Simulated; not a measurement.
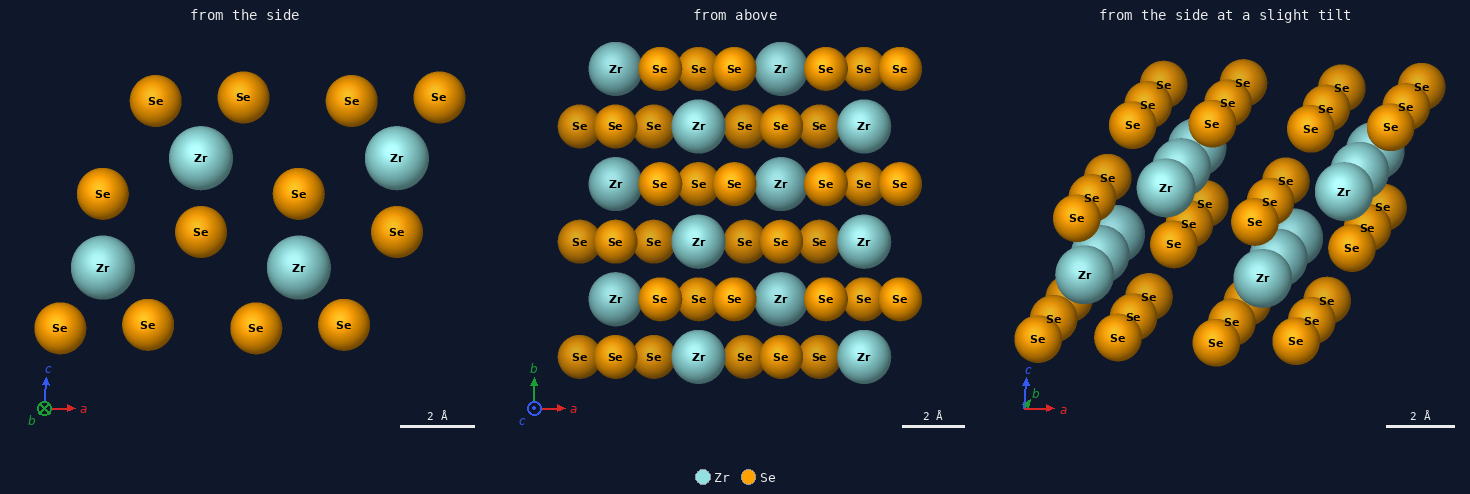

A spheres-only picture of a periodic slab, seen from the side, from above and from the side at a slight tilt. The surface normal points up in side views; the vacuum is left out. 2×3 cells are drawn in the plane, with atoms at the edges repeated.

The cell holds 2 Zr, 6 Se.

Question: With which atoms do the two faces end?

Answer: The top face ends in Se, the bottom face in Se. The two faces are alike.

Question: What is its extent along the surface normal?

Answer: About 6 Å from the lowest to the highest atom.

Question: How are the atomic planes stacked?

Answer: Six planes: Se / Zr / Se / Se / Zr / Se.

It goes back to a structure as deposited in the Crystallography Open Database. The crystal was then opened or pressed together across a cut. The program was used for an electronic-structure calculation on it.

Cost: the PBE+D3(BJ) single point behind this (8 atoms in its input) took 31 s on 2 threads of AMD EPYC 7B13 (Zen 3), with a peak memory of 1.3 GiB. The host was shared with other jobs. The program was a development build.
